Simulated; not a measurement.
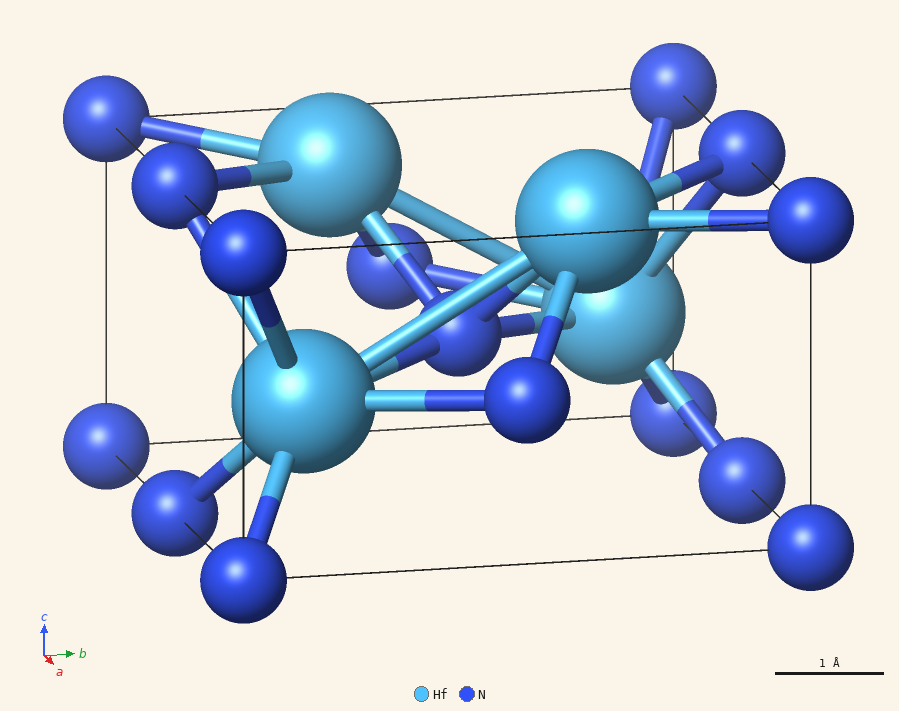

This ball-and-stick model is shown slightly off an axis. The wireframe shows the conventional unit cell.

HfN, space group Ama2 (No. 40), a = 5.43 Å, b = 5.45 Å, c = 3.14 Å, α = 90.00°, β = 90.00°, γ = 90.00°.

Calculation details: unnamed code, DFT r2SCAN, scalar-relativistic, plane waves, PAW; plane waves up to 500 eV, k-points about 0.13 Å⁻¹ apart, Gaussian smearing of 0.15 eV, no spin polarisation.

**Is the electronic structure metallic or gapped?**

No gap: in this calculation bands cross the Fermi level.

**How far is the cell from zero pressure?**

The computed pressure is 6.4 GPa (compressed: it would expand). The stress isn't hydrostatic: its largest component is 7.6 GPa in size.

Starting structure: a structure listed in the Materials Project. The cell was then strained or its atoms displaced on purpose. It went into a calculation with the program.

At this level of theory the run's own cell isn't at rest (compressed, at 6 GPa and force components up to 2.0 eV/Å), so its distances can differ from those at equilibrium, the more so the softer the solid.

Time and hardware: the r2SCAN single point behind this (4 atoms in its input) took 2.7 min of wall time on one thread of Intel Xeon Platinum 8259CL (Skylake/Cascade Lake), with a peak memory of 1.2 GiB. The host was shared with other jobs. The program was a development build.
